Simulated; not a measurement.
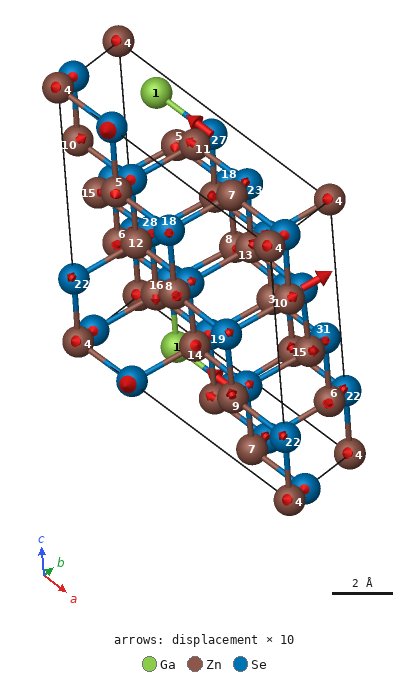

A relaxation of a defect cell of composition Zn₁₅GaSe₁₆ (cell charge +1). The starting structure is drawn; red arrows show the displacements, magnified 10 times.

The picture is a ball-and-stick view of the cell of the calculation, seen slightly off an axis.

These are results of DFT PBEsol, scalar-relativistic, plane waves, PAW, not measurements.

Input
```yaml
crystal:
  lattice:
    - [5.6332473133, -5.6332473133, 5.6332473133]
    - [-5.6332473133, 5.6332473133, 5.6332473133]
    - [-5.6332473133, -5.6332473133, -5.6332473133]
  atoms:
    - { symbol: Ga, position: [0.25, 0.75, 0.0] }
    - { symbol: Zn, position: [0.502399786, 0.75, 0.7479882292] }
    - { symbol: Zn, position: [0.75, 0.75, 0.5] }
    - { symbol: Zn, position: [-0.0020117708, 0.002399786, 1.0] }
    - { symbol: Zn, position: [0.25, 0.002399786, 0.7479882292] }
    - { symbol: Zn, position: [-0.0020117708, 0.75, 0.252399786] }
    - { symbol: Zn, position: [0.75, 0.25, 0.0] }
    - { symbol: Zn, position: [0.5020117708, 0.0020117708, 0.5044115568] }
    - { symbol: Zn, position: [0.7544115568, 0.0020117708, 0.2520117708] }
    - { symbol: Zn, position: [-0.002399786, 0.2455884432, 0.747600214] }
    - { symbol: Zn, position: [0.502399786, 0.4979882292, 0.0] }
    - { symbol: Zn, position: [0.25, 0.25, 0.5] }
    - { symbol: Zn, position: [0.7455884432, 0.497600214, 0.747600214] }
    - { symbol: Zn, position: [0.5020117708, 0.2544115568, 0.2520117708] }
    - { symbol: Zn, position: [-0.002399786, 0.497600214, 0.4955884432] }
    - { symbol: Zn, position: [0.25, 0.4979882292, 0.252399786] }
    - { symbol: Se, position: [0.25, 0.0114490349, 0.0] }
    - { symbol: Se, position: [0.5004222274, 0.0004222274, 0.7523266157] }
    - { symbol: Se, position: [0.7480956117, -0.0023266157, 0.4980956117] }
    - { symbol: Se, position: [-0.0004222274, 0.2519043883, 0.0] }
    - { symbol: Se, position: [0.25, 0.2519043883, 0.7495777726] }
    - { symbol: Se, position: [0.0023266157, 0.0004222274, 0.2504222274] }
    - { symbol: Se, position: [0.7519043883, 0.4995777726, 0.0] }
    - { symbol: Se, position: [0.4976733843, 0.2480956117, 0.4980956117] }
    - { symbol: Se, position: [0.7480956117, 0.2480956117, 0.2476733843] }
    - { symbol: Se, position: [-0.0114490349, 0.4885509651, 0.7385509651] }
    - { symbol: Se, position: [0.5114490349, 0.75, 0.0] }
    - { symbol: Se, position: [0.25, 0.4995777726, 0.5019043883] }
    - { symbol: Se, position: [0.7519043883, 0.75, 0.7495777726] }
    - { symbol: Se, position: [0.5004222274, 0.5023266157, 0.2504222274] }
    - { symbol: Se, position: [-0.0004222274, 0.75, 0.5019043883] }
    - { symbol: Se, position: [0.25, 0.75, 0.2614490349] }
  host:
    lattice:
      - [0.0, 2.8166236567, 2.8166236567]
      - [2.8166236567, 0.0, 2.8166236567]
      - [2.8166236567, 2.8166236567, 0.0]
    atoms:
      - { symbol: Zn, position: [0.0, 0.0, 0.0] }
      - { symbol: Se, position: [0.75, 0.75, 0.75] }
total_charge: 1
basis:
  ecutwfc: 420
  xc_grid: 2
kpoints:
  mp_grid: { grid: [2, 2, 2], shift: [0.5, 0.5, 0.5] }
hamiltonian:
  xc: pbesol
scf:
  occupations: { method: gaussian, width: 0.02 }
output:
  forces: true
  stress: false
  eigenvalues: true
  charged_corrections:
    defect_position: [0.25, 0.75, 0.0]
    epsilon: [[10.3105, 0.0, 0.0], [0.0, 10.3105, 0.0], [0.0, 0.0, 10.3105]]
  write_density: true
  write_potential: true
  elf: true
  volumetric_format: npy
relax:
  adjacent_minimum: "off"
  f_tol: 0.03
  max_steps: 40
```

Launched with:
```bash
dft run input.yaml --threads 8 --pin off --max-ram 16384MiB --backend cpu --events-out ev --progress --plain --runs-dir out
```

Q: Atoms of which element are displaced furthest, and by how much?

A: Selenium: up to 0.12 Å, against 0.04 Å for zinc.

Q: What did the optimiser do to the structure, and how much energy did it gain?

A: Over 2 geometry steps the energy falls by 0.275 eV per cell of the calculation. Largest force component: 0.56 eV/Å at the start, 0.019 eV/Å at the end. The largest moves, 0.12 Å, are those of Se17, Se26, Se27 and Se32. Se32 goes along −c. Largest moves by element: Se 0.12 Å, Zn 0.04 Å. Ga stays in place. The lattice vectors keep their values. Near-neighbour distances that change, for instance: Ga1–Se17 2.551 → 2.432 Å, Zn10–Se26 2.431 → 2.476 Å, Zn12–Se21 2.429 → 2.441 Å, Zn10–Se20 2.436 → 2.425 Å.

Limits of the set-up: the cell is charged, on a uniform background, and energies carry no finite-size correction.

Time and hardware: the PBEsol relaxation behind this (32 atoms in its input) needed 44 s on 8 threads of Arm Neoverse V1, with a peak memory of 2.2 GiB. The machine was shared with other jobs. The program was a development build.
